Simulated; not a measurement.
A periodic structure is given below.

```cif
data_structure
_symmetry_space_group_name_H-M 'P -6 m 2'
_symmetry_Int_Tables_number 187
_cell_length_a 3.1835
_cell_length_b 3.1835
_cell_length_c 17.6286
_cell_angle_alpha 90.000
_cell_angle_beta 90.000
_cell_angle_gamma 120.000
_cell_volume 154.73
loop_
_atom_site_label
_atom_site_type_symbol
_atom_site_symmetry_multiplicity
_atom_site_Wyckoff_symbol
_atom_site_fract_x
_atom_site_fract_y
_atom_site_fract_z
_atom_site_occupancy
W1 W 1 d 0.33333 0.66667 0.50000 1
S1 S 2 i 0.66667 0.33333 0.40800 1
```

Interpret the file: composition, symmetry and coordination.

Answer. The stoichiometry is WS2. Cell content 1 W, 2 S; Z = 1. W is coordinated by six S in a trigonal prismatic arrangement at 2.45 Å. Each S has three W in a trigonal pyramidal arrangement at 2.45 Å. Some metal-metal contacts may not be counted. The contacts within bonding distance build WS2 layers parallel to (001).

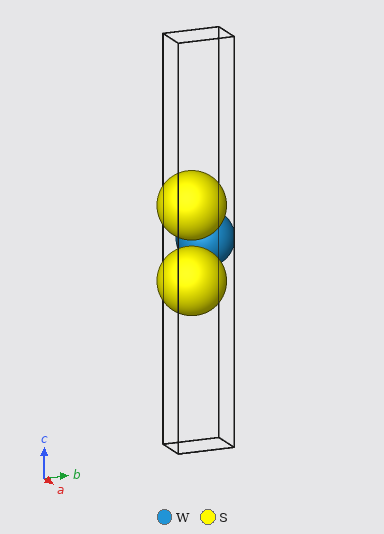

An orthographic space-filling view of the structure, slightly off an axis. The frame is the simulation cell; atoms at its boundary are shown with their periodic copies.

Source of the structure: a structure listed in the Materials Project. The cell was then strained or its atoms displaced on purpose. It went into a calculation with the program.

At this level of theory the run's own cell isn't at rest (forces up to 1.3 eV/Å), so its distances can differ from those at equilibrium, the more so the softer the solid.

Cost: the PBEsol single point behind this (3 atoms in its input) took 16 s of wall time on one thread of Intel Xeon at 2.5 GHz (Skylake/Cascade Lake), with a peak memory of 0.41 GiB. The command was `dft run input.yaml --threads 1 --pin off --max-ram 2560MiB --backend cpu --events-out ev --progress --plain --runs-dir out`. The host was shared, so the time is rough. The program was a development build.
